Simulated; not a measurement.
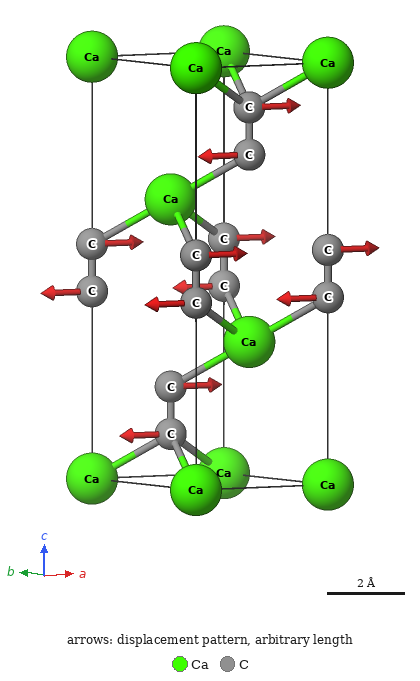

One vibrational mode of solid CaC2 relaxed at 14 GPa at the zone centre. The red arrows are the displacements of the atoms (eigenvector over the root of the mass), of arbitrary overall length and sign. Style: ball-and-stick. Shown: the conventional cell (3 times the calculation's cell), from a free direction. Lengths and directions refer to the drawn axes.

Computed with an electronic-structure code, DFT PBEsol, scalar-relativistic, plane waves, PAW. Settings: plane-wave cutoff 420 eV; k-point mesh 9 × 9 × 9; occupations fixed; target pressure 14 GPa; no spin polarisation.

Frequencies are those without the non-analytic (LO–TO) term.

Question: Describe the mode and give its frequency.

Answer: This is the E_g mode (doubly degenerate; one member of the set is drawn) at 9.6 THz, optical level 2 of 4, counted from below, Raman-active by symmetry. The Ca atoms stay at rest; all motion is along a; atoms of one kind move against one another, with no net shift of their sublattice.

Timing: the PBEsol phonon run behind this took 89 s of wall time on one thread (processor not recorded). The program was a development build.
